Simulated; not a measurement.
Consider Ni.

Input file:

```
crystal:
  lattice:
    - [4.1973182999, 0.0, 0.0]
    - [-2.0986591499, 3.6349842754, 0.0]
    - [-1.3991061, 0.0, 2.0965680558]
  atoms:
    - { symbol: Ni, position: [0.3333333333, 0.6666666667, 0.0], spin: 0.75 }
    - { symbol: Ni, position: [0.0, 0.0, 0.0], spin: 0.75 }
    - { symbol: Ni, position: [0.6666666667, 0.3333333333, 0.0], spin: 0.75 }
basis:
  ecutwfc: 420
kpoints:
  mp_grid: { grid: [9, 9, 16] }
hamiltonian:
  xc: pbe
scf:
  occupations: { method: gaussian, width: 0.1 }
output:
  forces: true
  stress: true
  eigenvalues: true
  populations: true
  write_density: true
  write_potential: true
  elf: true
  volumetric_format: npy
magnetization:
  spin_polarized: true
relax:
  adjacent_minimum: "off"
  f_tol: 0.01
  max_steps: 50
  cell: { fix: [a, b, gamma], stress_tol: 0.1 }
```

Command:

```sh
dft run input.yaml --threads 4 --pin off --max-ram 8192MiB --backend cpu --events-out ev --progress --plain --runs-dir out
```

The fields are those of the relaxed geometry.

Space group R-3m; a cell that goes back to a database of computed crystals (as listed there, or changed since), not necessarily the ambient phase; computed pressure about 9 GPa in this cell; spin-polarised.

All numbers below come from DFT PBE, scalar-relativistic, plane waves, PAW.

What can the converged valence pseudo-density, electron localisation function and spin density tell about the bonding?

Answer. Ni–Ni (2.49 Å): ρ at the midpoint is about 0.32 e/Å³; the ELF is about 0.25 at the midpoint: no shared electron pair shows on this line.
The largest spin moments sit on Ni: +0.7 μB (×3) in one cell of 3 atoms: parallel main moments (a ferromagnetic arrangement) in this solution. The cell of the calculation (3 atoms) carries 1.9 μB of net spin moment.

Does the calculation make it a metal, or give it a gap?

Answer. It is metallic or semimetallic at this level of theory: no gap opens.

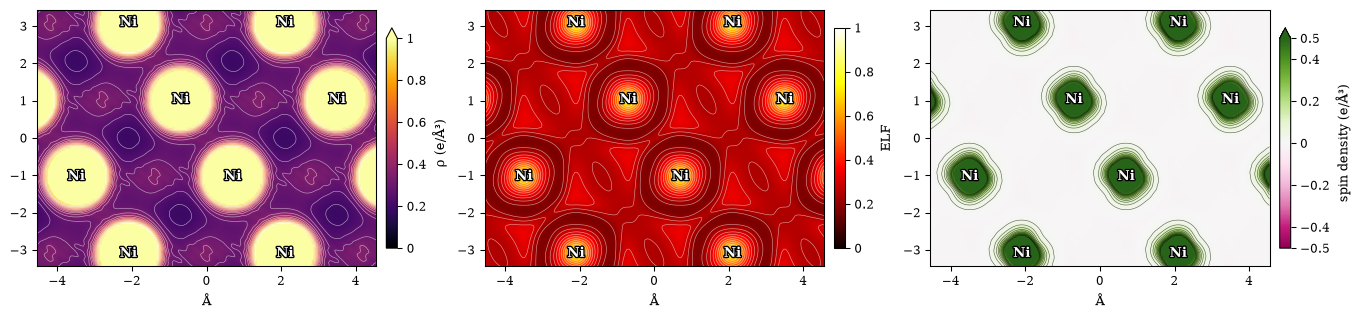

Computed valence pseudo-density, electron localisation function and spin density on the (010) plane of the calculation cell, in this order. 

The density is the valence pseudo-density of a PAW calculation; it isn't the true density close to the nuclei.

The PBE cell relaxation behind this (3 atoms in its input) took 98 s of wall time on 4 threads of Intel Xeon Platinum 8488C (Sapphire Rapids), with a peak memory of 0.93 GiB. The host was shared with other jobs. The program was a development build.
